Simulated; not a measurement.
System: WS₂, space group P6_3/mmc (No. 194).

Starting cell:
```
CELL_PARAMETERS angstrom
3.11473 0.00000 0.00000
-1.55736 2.69743 0.00000
0.00000 0.00000 11.77225
ATOMIC_POSITIONS crystal
W 0.33333 0.66667 0.25000
W 0.66667 0.33333 0.75000
S 0.33333 0.66667 0.61645
S 0.66667 0.33333 0.11645
S 0.33333 0.66667 0.88355
S 0.66667 0.33333 0.38355
```

Computed with an electronic-structure code: all atoms of one element of a crystal moved along a line, all else fixed, by plane-wave density functional theory with PAW datasets, free energies less that of the undisturbed cell; scalar-relativistic. Level: PBEsol with D3(BJ), no spin polarisation.

```
       setting                                              value
   wave cutoff                                             420 eV
        k mesh                                            12×12×4
   occupations                                           Gaussian
smearing width                                            0.05 eV
       k shift                             (0, 0, 0) (mesh steps)
         start                                            relaxed
 moved element                                                  S
     direction  (-0.652, -0.3764, 0.6582) (Cartesian unit vector)
```

The points at displacement −0.375, −0.125, 0.25 and 0.5 follow from computed ones by symmetry.

Describe the result: the energy change against displacement. The displacement takes the values −0.5000, −0.3750, −0.2500, −0.1250, 0.0000, 0.0625, 0.1250, 0.1875, 0.2500, 0.3125, 0.3750, 0.4375, 0.5000 Å.

The energy rises on both sides of the starting structure, which is therefore the lowest of these points. The energy change is 7.29 eV/cell at displacement −0.5000 Å and 7.29 eV/cell at 0.5000 Å; the lowest computed point is at displacement 0.0000 Å (0.00 eV/cell), and no other minimum shows. The harmonic force constant k (E = k x²/2 near the start) is 54.8 eV/Å².

```json
{"displacement (Å)": "-0.5000", "energy change (eV/cell)": "7.29"}
{"displacement (Å)": "-0.3750", "energy change (eV/cell)": "4.00"}
{"displacement (Å)": "-0.2500", "energy change (eV/cell)": "1.74"}
{"displacement (Å)": "-0.1250", "energy change (eV/cell)": "0.43"}
{"displacement (Å)": "0.0000", "energy change (eV/cell)": "0.00"}
{"displacement (Å)": "0.0625", "energy change (eV/cell)": "0.11"}
{"displacement (Å)": "0.1250", "energy change (eV/cell)": "0.43"}
{"displacement (Å)": "0.1875", "energy change (eV/cell)": "0.97"}
{"displacement (Å)": "0.2500", "energy change (eV/cell)": "1.74"}
{"displacement (Å)": "0.3125", "energy change (eV/cell)": "2.75"}
{"displacement (Å)": "0.3750", "energy change (eV/cell)": "4.00"}
{"displacement (Å)": "0.4375", "energy change (eV/cell)": "5.51"}
{"displacement (Å)": "0.5000", "energy change (eV/cell)": "7.29"}
```

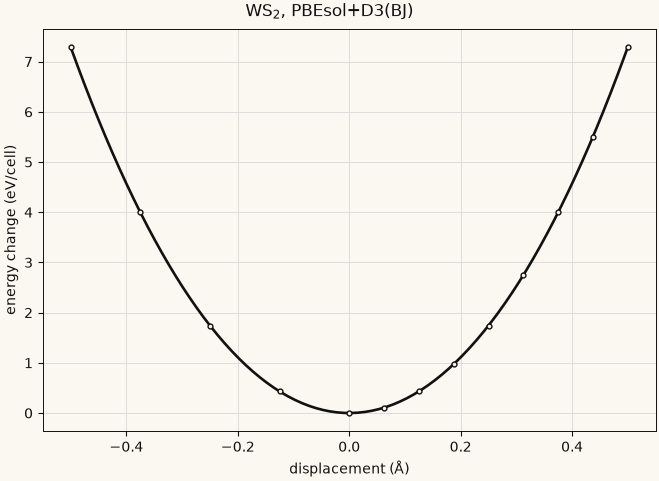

Note: gap closes along the scan on a mesh chosen for the insulator.

Run times: 9 of the runs behind this (PBEsol+D3(BJ) single point; inputs of 6 atoms) took 11 to 47 s of wall time each (median 35 s), on one thread of Intel Xeon Platinum 8259CL (Skylake/Cascade Lake). Launch command: `dft run input.yaml --threads 1 --pin off --max-ram 2560MiB --backend cpu --events-out ev --progress --plain --runs-dir out`. The hosts were shared, and the program was a development build.
